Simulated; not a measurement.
The calculation's input:

```
crystal:
  lattice:
    - [0.0, 2.8486070147, 2.8486070147]
    - [2.8486070147, 0.0, 2.8486070147]
    - [2.8486070147, 2.8486070147, 0.0]
  atoms:
    - { symbol: Mg, position: [0.0, 0.0, 0.0] }
    - { symbol: S, position: [0.25, 0.25, 0.25] }
basis:
  ecutwfc: 420
kpoints:
  mp_grid: { grid: [8, 8, 8] }
  band_path:
    path:
      - [[0.0, 0.0, 0.0], [-0.5, -0.5, 0.0], [-0.375, -0.375, 0.25]]
      - [[-0.375, 0.0, 0.375], [0.0, 0.0, 0.0], [0.0, 0.0, 0.5], [-0.5, -0.25, 0.25], [-0.5, -0.5, 0.0]]
    npoints: 14
hamiltonian:
  xc: pbe
scf:
  occupations: { method: gaussian, width: 0.02 }
  n_extra_bands: 6
output:
  forces: true
  stress: true
  eigenvalues: true
  populations: true
  dos: { projected: true, de: 0.02, nscf_kmesh: { grid: [12, 12, 12] } }
  bader: true
  write_density: true
  write_potential: true
  elf: true
  volumetric_format: npy
```

Run with:

```sh
dft run input.yaml --threads 1 --pin off --max-ram 2560MiB --backend cpu --events-out ev --progress --plain --runs-dir out
```

Below, planes, directions and counts refer to the conventional cell (a = 5.70 Å, b = 5.70 Å, c = 5.70 Å, α = 90.00°, β = 90.00°, γ = 90.00°).

Space group F-43m; a structure taken from a database or generated by program, which may or may not match a known phase.

These are results of DFT PBE, scalar-relativistic, plane waves, PAW, not measurements.

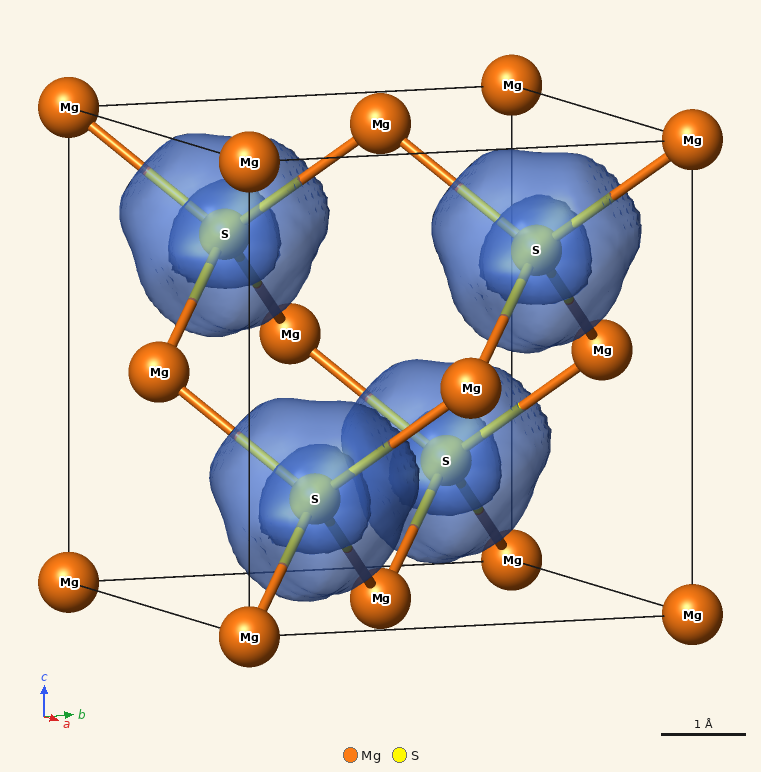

MgS. Isosurface of the ELF at 0.8 (blue), seen slightly off an axis. Core shells and regions of very low density are left out. Sticks mark near contacts.

Core electrons are frozen (PAW), and the valence fields are smoothed inside the atomic spheres.

**Where are the electrons localised?**

At this value the surface marks out four regions wrapped around S (the valence shell of each), counted in one cell of 8 atoms. Regions shared between cells count once. Along the contacts the grid gives the following. Mg–S (2.47 Å): the ELF peaks at about 0.90 in the valence shell of S, 0.9 Å from its nucleus, and falls to about 0.05 next to Mg: a largely ionic contact.

Time and hardware: the PBE single point behind this (2 atoms in its input) took 11 s (wall time) on one thread of Intel Xeon 6975P-C (Granite Rapids), with a peak memory of 0.37 GiB. The host was shared, and the program was a development build.
